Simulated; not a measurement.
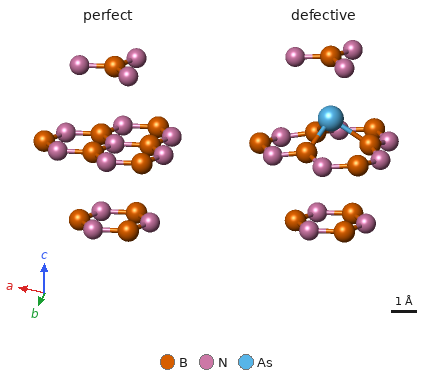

Left: perfect BN. Right: the same region with one point defect, after relaxing the atoms in a supercell of 64 sites. The picture is a ball-and-stick view of the atoms within 3.8 Å of one point, seen from a free direction.

All numbers below come from DFT PBE+D3(BJ), scalar-relativistic, plane waves, PAW. Set-up: plane-wave cutoff 420 eV; k-point mesh 1 × 1 × 1; occupations gaussian; smearing width 0.01 eV; collinear spin. The cell is small and the k-mesh coarse, so the numbers are rough. A uniform background neutralises the charged cell. The axes drawn are those of the host's conventional cell.

### What kind of defect was made?

A nitrogen atom is replaced by arsenic.

The charge state of the cell is −1.

### What does the relaxation do around it?

In the host the N atom has 3 B at 1.45 Å; the As atom ends with 3 B at 1.92 Å. Of the host's atoms, a boron atom moves furthest from its site, by 0.45 Å. The cell's net moment is 1.00 μB.

Wall times with 64 atoms in the input, where recorded: PBE+D3(BJ) single point, 2.7 s; PBE+D3(BJ) relaxation, 53 s. They ran on 4 threads of Arm Neoverse V1. The times give a sense of scale, and aren't a controlled comparison. The machines were shared, and the program was a development build.
